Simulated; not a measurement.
Here is a crystal structure:

```cif
data_structure
_symmetry_space_group_name_H-M 'P 64 2 2'
_symmetry_Int_Tables_number 181
_cell_length_a 4.7583
_cell_length_b 4.7583
_cell_length_c 6.5651
_cell_angle_alpha 90.000
_cell_angle_beta 90.000
_cell_angle_gamma 120.000
_cell_volume 128.73
loop_
_atom_site_label
_atom_site_type_symbol
_atom_site_symmetry_multiplicity
_atom_site_Wyckoff_symbol
_atom_site_fract_x
_atom_site_fract_y
_atom_site_fract_z
_atom_site_occupancy
Ta1 Ta 3 c 0.50000 0.00000 0.00000 1
Si1 Si 6 i 0.15973 0.31947 0.00000 1
```

Characterise the structure given above.

Answer. The solid is TaSi$_{2}$. Symmetry: P6_422 (No. 181), primitive hexagonal lattice. In the cell are 3 Ta, 6 Si, which makes 3 formula units. Taking every contact within bonding distance, one finds Ta 10 and Si 8. Not all metal-metal contacts are counted.

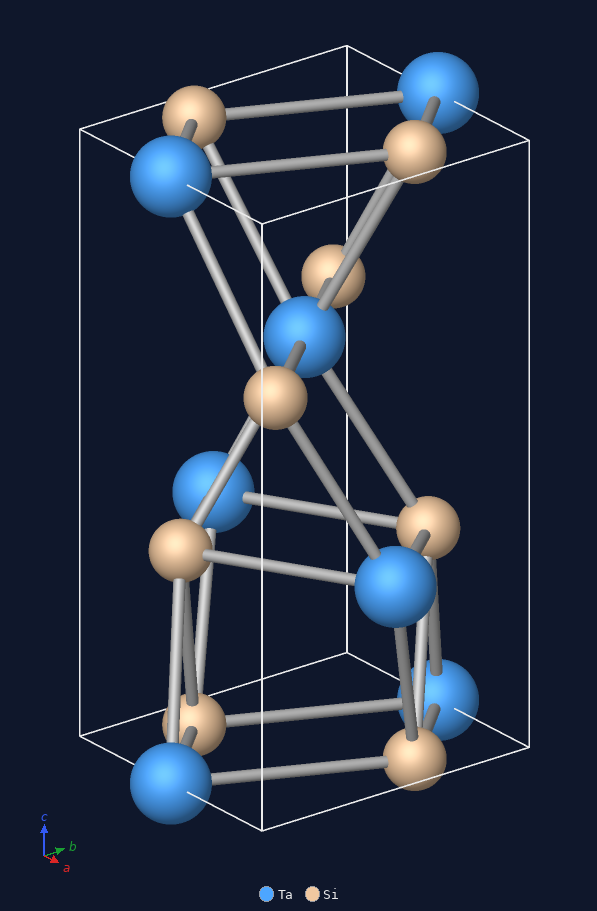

We look at a ball-and-stick model of the crystal slightly off an axis. Atoms at the boundary of the conventional unit cell (the box) are drawn once for each face, edge or corner they touch.

Provenance: a structure as deposited in the Crystallography Open Database. Earlier steps of the study may have refined or changed the cell and positions. The program was used for an electronic-structure calculation on it.

Cost: the run behind this (9 atoms in its input, 3 SCF iterations) took 19 s on 4 threads of AMD EPYC 7571, with a peak memory of 0.67 GiB. The command was `dft run input.yaml --threads 4 --pin off --max-ram 12288MiB --backend cpu --events-out ev --progress --plain --runs-dir out`. The host was shared with other jobs. The program was a development build.
